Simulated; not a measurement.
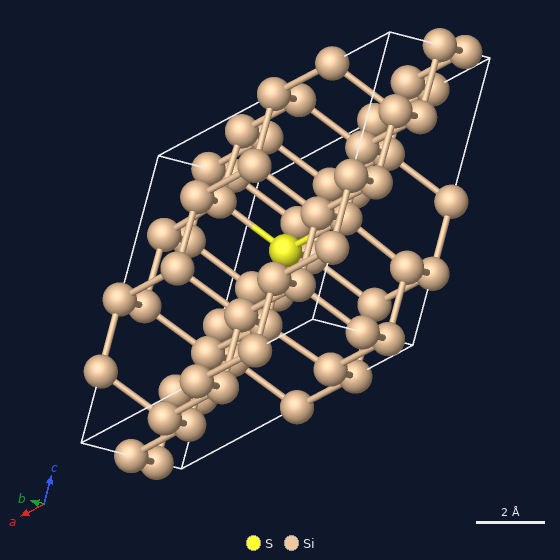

Structure drawing (ball-and-stick), viewed from a general direction. The box is the supercell; atoms on or close to its faces, edges and corners are drawn wherever they repeat. The host is Si, in a cell of 32 sites, and the cell is neutral.

**Describe the defect.**

Sulfur on a silicon site (a substitutional impurity). It is bonded to four Si in a tetrahedral arrangement at about 2.4 Å.

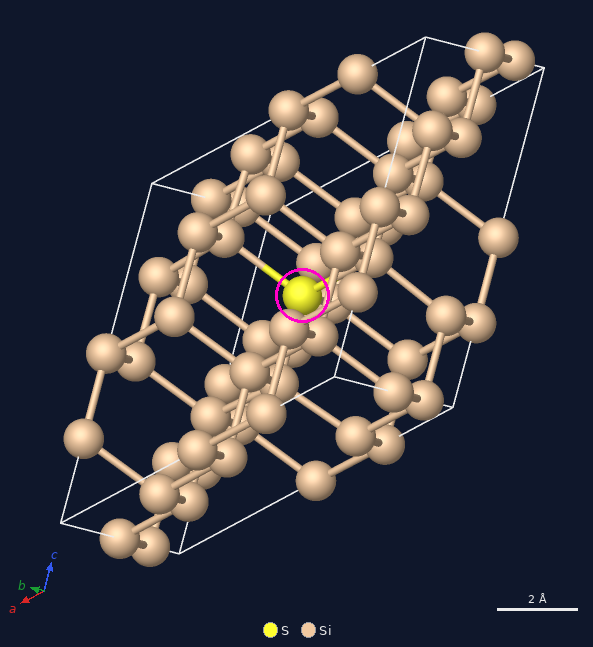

The same cell with a ring at the defect's site.

The atoms were relaxed in the host's cell with DFT PBEsol, scalar-relativistic, plane waves, PAW.

Timing: the PBEsol relaxation behind this (32 atoms in its input) took 3 min of wall time on 4 threads of Arm Neoverse V1, with a peak memory of 1.8 GiB. The machine was shared with other jobs. The program was a development build.
